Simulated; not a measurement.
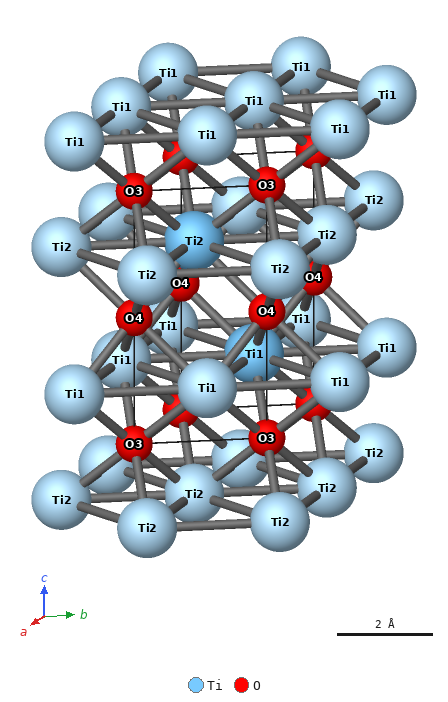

**Figure 1.** The structure as given in the input (ball-and-stick view of the cell of the calculation, seen slightly off an axis; neighbours outside the cell are drawn fainter; atoms are numbered from 1 in the order of the input). An atom can appear more than once, as a periodic image.

## Single-point calculation of TiO

- system: TiO (4 atoms in the cell)
- method: DFT PBEsol, scalar-relativistic, plane waves, PAW, no spin polarisation

The structure derives from a Materials Project entry. It belongs to a series of runs on one base structure; here: kmesh: [24, 24, 12] Gamma-centred. Figures and captions count atoms from 1; the log counts them from 0 in places.

## Input file
```yaml
crystal:
  lattice:
    - [2.8516080131, 0.0, 0.0]
    - [-1.4258040066, 2.469564981, 0.0]
    - [0.0, 0.0, 5.567503]
  atoms:
    - { symbol: Ti, position: [0.3333333333, 0.6666666667, 0.25] }
    - { symbol: Ti, position: [0.6666666667, 0.3333333333, 0.75] }
    - { symbol: O, position: [0.0, 0.0, 0.0] }
    - { symbol: O, position: [0.0, 0.0, 0.5] }
basis:
  ecutwfc: 420
kpoints:
  mp_grid: { grid: [24, 24, 12] }
hamiltonian:
  xc: pbesol
scf:
  occupations: { method: gaussian, width: 0.1 }
output:
  forces: true
  stress: true
  eigenvalues: true
  write_density: true
  write_potential: true
  elf: true
  volumetric_format: npy
```

Machine: 1 thread of Arm Neoverse V2, 24 GiB of memory available, shared host.

Command:
```bash
dft run input.yaml --threads 1 --pin off --max-ram 2560MiB --backend cpu --events-out ev --progress --plain --runs-dir out
```

## What the program printed
```
Engine: dft, aarch64-unknown-linux-gnu
Pseudopotentials: kind: paw
Pseudopotential: Ti, paw, valence charge 12, recommended cutoff 420 eV (normal), Ti.paw
Pseudopotential: O, paw, valence charge 6, recommended cutoff 420 eV (normal), O.paw
Functional definition: PBEsol
  exchange = pbesol_x
  correlation = pbesol_c
Crystal: 4 atoms, lattice volume = 39.208 Å³
Basis set: ecut = 420 eV, 799 PW (Γ), exchange–correlation on 40×40×80 points (8 copies of the dense FFT grid, shifted against one another)
Bands: 22, of which v1, the nominal top of the filled ones, is band 18 counted from 1 (17 counted from 0)
Symmetry: 24 space group operations
Space group: P63/mmc (ITA 194), of the structure as read, at distance tolerance 3.4e-5 Å
k-points: 427 of 6912
Non-local potential: Ti, projectors of the file, l = 0: 3, l = 1: 2, l = 2: 3, l = 3: 1
Non-local potential: O, projectors of the file, l = 0: 2, l = 1: 2, l = 2: 1
PAW form: soft (Blöchl's): semilocal exchange-correlation on the pseudo side does not see the compensation charge
PAW frozen core: Ti, regenerated for the run's functional, and the local potential with it (the file was generated under x = pbe(κ = 0.804, μ = 0.2195149727645171), c = pbe(β = 0.06672455060314922))
PAW frozen core: O, regenerated for the run's functional, and the local potential with it (the file was generated under x = pbe(κ = 0.804, μ = 0.2195149727645171), c = pbe(β = 0.06672455060314922))
PAW one-centre angular grid: Ti, 590 points (default); XC on 64 Gauss nodes
PAW one-centre angular grid: O, 110 points (default); XC on 64 Gauss nodes
Initial density: superposition of atomic densities (neutral atoms: chi_scale 0, normalization atom), corrected by the library's trained network
Initial wavefunctions: pseudopotential atomic-orbital guess
Functional: x = pbesol(κ = 0.804, μ = 0.12345679012345678), c = pbesol(β = 0.046)
SCF iter   1: F=—  HF=-6074.676410 eV  |F-HF|=—  |Δ(HF+E_count)|=         —  Δρ=2.09e-2  dr2=1.17e-1  ethr=1.77e-3  ⟨swp⟩=4.3  Hψ=38833  notcnv=0
preconditioner: auto → Kerker (q_TF=auto, 2.690 Å⁻¹)  [metal: Δε(μ)=0.015 eV  Ē_g=9.921 eV  σ=0.100 eV  W_gap=0.08  n_scr=10 (ndim 8)  ℏωp=26.5 eV  f_vac=0.000  D(μ)=0.68/eV (n_scr^D=2)]
SCF iter   2: F=—  HF=-6074.648782 eV  |F-HF|=—  |Δ(HF+E_count)|=   2.76e-2  Δρ=8.15e-3  dr2=1.42e-2  ethr=3.25e-4  ⟨swp⟩=2.0  Hψ=17128  notcnv=0
SCF iter   3: F=—  HF=-6074.646378 eV  |F-HF|=—  |Δ(HF+E_count)|=   2.40e-3  Δρ=3.50e-3  dr2=3.39e-3  ethr=3.93e-5  ⟨swp⟩=3.0  Hψ=18267  notcnv=0
SCF iter   4: F=—  HF=-6074.645674 eV  |F-HF|=—  |Δ(HF+E_count)|=   7.04e-4  Δρ=9.73e-4  dr2=2.90e-4  ethr=9.42e-6  ⟨swp⟩=2.0  Hψ=12286  notcnv=0
SCF iter   5: F=—  HF=-6074.645607 eV  |F-HF|=—  |Δ(HF+E_count)|=   6.69e-5  Δρ=2.13e-4  dr2=1.40e-5  ethr=8.05e-7  ⟨swp⟩=2.0  Hψ=10398  notcnv=0
SCF iter   6: F=—  HF=-6074.645549 eV  |F-HF|=—  |Δ(HF+E_count)|=   5.76e-5  Δρ=3.50e-5  dr2=3.19e-7  ethr=3.90e-8  ⟨swp⟩=2.0  Hψ=12735  notcnv=0
SCF iter   7: F=-6074.645549 eV  HF=-6074.645549 eV  |F-HF|=7.53e-9  |Δ(HF+E_count)|=   5.54e-8  Δρ=9.05e-6  dr2=2.20e-8  ethr=2.78e-10  ⟨swp⟩=8.1  Hψ=56390  notcnv=0
SCF 1 converged in 7 iterations: F = -6074.645549 eV  dr2 = 2.20e-8
  greatest PAW one-centre occupation: 0.999 electrons in one spin orbital (limit 2), on the Ti atom at site 1 (counted from 0), in its partial waves of l = 0
```

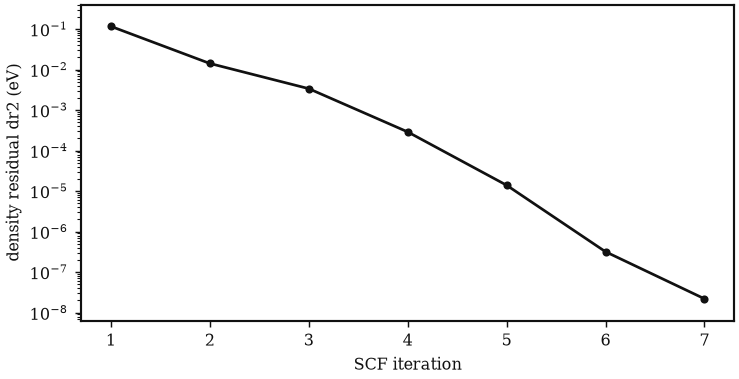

**Figure 2.** Convergence of the self-consistent field: density residual dr2 against the SCF iteration. The residual falls at every step.

```
SCF converged after 7 iterations
Free energy (F): -6074.645549 eV
Harris-Foulkes:  -6074.645549 eV  (|F-HF|=7.53e-9)
Internal energy: -6074.641979 eV  (E = F + TS)
E sigma→0 (E₀):  -6074.643764 eV
Entropy (-TS):   -0.003570 eV (-0.893 meV/atom)
Fermi energy:    16.812275 eV
--- Per-component energies (eV) ---
  E_band       = -204.763905
  E_kinetic    = 899.964651
  E_local      = -1812.551158  (includes V_loc(G=0)·N_el)
  E_nonlocal   = 115.569611
  E_hartree    = 719.390367
  E_xc         = -341.799606
  E_vxc        = -433.793033  (∫ρ·V_xc dr)
  E_paw        = -2350.153813  (= ΣΔE_a)
  E_vpaw       = -412.741548  (= ΣTr[D̂ρ^β])
  E_aug_tail   = 0.005028  (compensation charges beyond the density's cutoff)
  E_ewald      = -3305.416402
  E_core_change = 0.349344  (= ΣΔE_core)
  E_smearing   = -0.003570  (= −TS)
  E_closure    = 0.000000  (closes the sum)
  Σ components = -6074.645549   (vs F -6074.645549, Δ=0.00e0)
--- Forces (eV/Å), atoms counted from 1 ---
  atom   1  Ti    -0.00000000    -0.00000000     0.00000000
  atom   2  Ti     0.00000000     0.00000000     0.00000000
  atom   3  O      0.00000000     0.00000000    -0.00000000
  atom   4  O      0.00000000    -0.00000000     0.00000000
  max |Σ_I F_I| component: 9.25e-18 eV/Å
--- Stress (GPa, compression-positive) ---
       -9.080130      -0.000000       0.000000
        0.000000      -9.080130       0.000000
        0.000000       0.000000     -11.850210
  P = ⅓ Tr σ = -10.0035 GPa (-100.035 kbar)
--- Band table (eV; the first three rows and the last of 427) ---
  k-point 0: bands = ["-40.7892", "-40.7446", "-17.6504", "-17.1650", "-16.7555", "-16.7555", "-16.7415", "-16.7415", "-5.0355", "-3.7302", "7.3718", "10.9629", "10.9629", "11.4347", "11.4347", "11.4848", "14.7442", "16.5941", "16.5941", "16.8529", "17.6073", "17.6073"]
  k-point 1: bands = ["-40.7884", "-40.7454", "-17.6425", "-17.1737", "-16.7552", "-16.7552", "-16.7417", "-16.7417", "-5.0148", "-3.7547", "7.4241", "10.9684", "10.9684", "11.3575", "11.4236", "11.4236", "14.8380", "16.6251", "16.6251", "16.8368", "17.6252", "17.6252"]
  k-point 2: bands = ["-40.7862", "-40.7476", "-17.6194", "-17.1992", "-16.7545", "-16.7545", "-16.7424", "-16.7424", "-4.9541", "-3.8257", "7.5782", "10.9850", "10.9850", "11.0224", "11.3915", "11.3915", "15.0749", "16.7152", "16.7152", "16.7871", "17.6712", "17.6712"]
  k-point 426: bands = ["-40.6390", "-40.6390", "-17.2965", "-17.2965", "-17.2858", "-17.2858", "-17.1115", "-17.1115", "-3.7202", "-3.7202", "8.4210", "8.4210", "9.5904", "9.5904", "9.8483", "9.8483", "16.4251", "16.4251", "18.2984", "18.2984", "18.6768", "18.6768"]
```

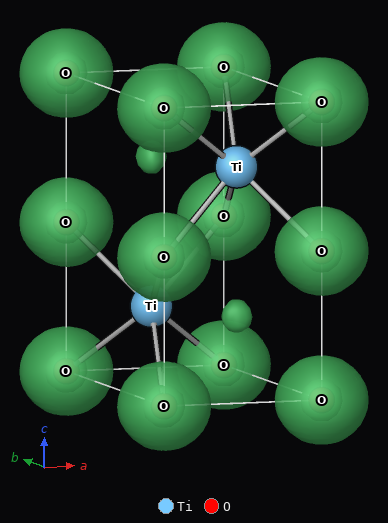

**Figure 3.** Isosurface of the ELF at 0.7 (green), seen at an oblique angle. Core shells and regions of very low density are left out. Sticks mark near contacts. The outline is the cell set on symmetry axes. Along the contacts the grid gives the following. Ti–O (2.16 Å): the ELF is about 0.10 at the midpoint (no shared pair; the contact is polar). Ti–Ti (2.85 Å): the ELF is about 0.25 at the midpoint (no localised pair between them). The plotted fields are those of the smooth pseudo-waves, so they aren't physical inside the PAW spheres.

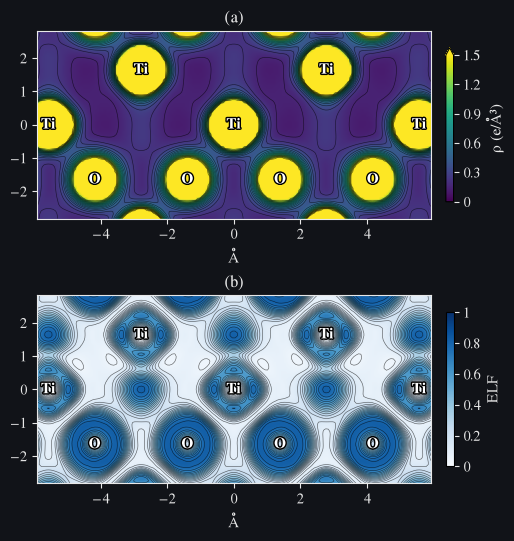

**Figure 4.** (a) valence charge density (pseudo); (b) electron localisation function on the (110) plane of the conventional cell. Atoms in the plane: Ti and O. Ti–O (2.16 Å): the density is about 0.41 e/Å³ at the midpoint; the ELF is about 0.10 at the midpoint (no shared pair; the contact is polar). Away from the nuclei the density in this plane falls to 0.12 e/Å³ at its lowest. The strong features right at Ti lie inside the PAW spheres (semicore, d or f shells) and say nothing about bonding.

## Summary

| quantity | value |
| --- | --- |
| outcome | converged |
| space group (tolerance 0.01 Å) | P6₃/mmc (194) |
| electrons treated | 36 |
| free energy | −6074.6455 eV |
| Fermi energy | 16.812 eV |
| gap on the k-point mesh | none (metallic) |
| pressure | −10.00 GPa |
| largest force (length of the vector) | under 0.001 eV/Å |
| wall time | 22 s |
| peak memory | 0.53 GiB |

The cell is under a tension of 10.0 GPa at this level, so it is not at its volume of zero pressure.
